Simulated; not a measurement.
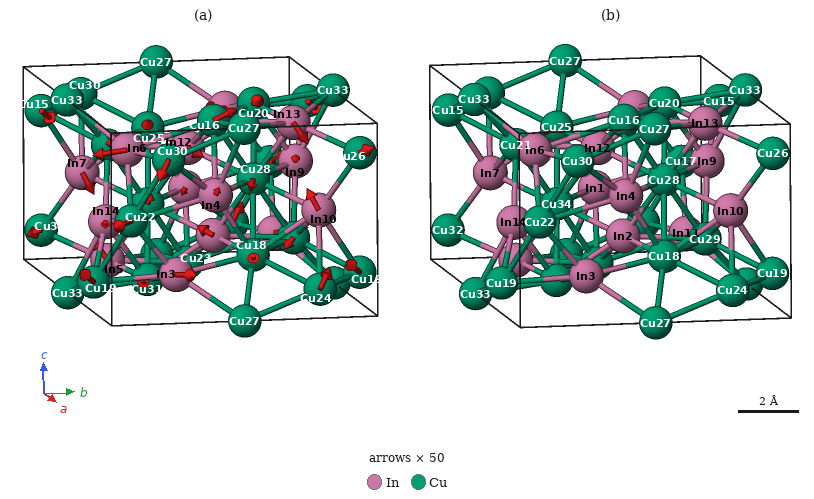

The structure of a crystal of In7Cu10 (built on the database_12 type) (coarse preliminary run) before (left) and after (right) a relaxation, at one scale. The red arrows give the displacements (the part carried along by the change of the cell is left out), 50 times their true length.

The picture is a ball-and-stick view of the cell of the calculation, seen slightly off an axis.

Case: structure listed in a database for this formula (C2/m, No. 12).

The calculation used an electronic-structure code, DFT PBE, scalar-relativistic, plane waves, PAW. Set-up: plane-wave cutoff 420 eV; k-point mesh 2 × 2 × 4; occupations gaussian; smearing width 0.1 eV; no spin polarisation; cell and atoms relaxed; force threshold 0.04 eV/Å; at most 70 steps.

Summarise the run.

Answer. The largest moves relative to the cell, 0.024 Å, are those of In and Cu atoms. Largest moves by element: In 0.024 Å, Cu 0.024 Å. The volume changes by +4.4 %, with a = b 9.101 → 9.268 Å (+1.8 %), c 6.697 → 6.741 Å (+0.6 %), α 90.7° → 90.9°, β 90.7° → 90.9°. Among the contacts that change: Cu–In 3.087 → 3.178 Å, Cu–In 2.792 → 2.864 Å, Cu–Cu 2.744 → 2.814 Å, Cu–In 2.987 → 3.056 Å. The space group stays C2/m (No. 12). Over 2 accepted moves (3 points after the start) the energy falls by 9.3 meV per atom. The largest force component goes from 0.13 to 0.032 eV/Å. Pressure: 4.07 GPa at the start and −0.07 GPa at the end. The SCF was repeated once at an unchanged geometry on a basis and grid sized afresh for the cell, which shifted the energy by 0.3 meV per atom at most. Cost: 2 min on 8 threads of Arm Neoverse V1, with other jobs on the host, peak memory 7.1 GiB.
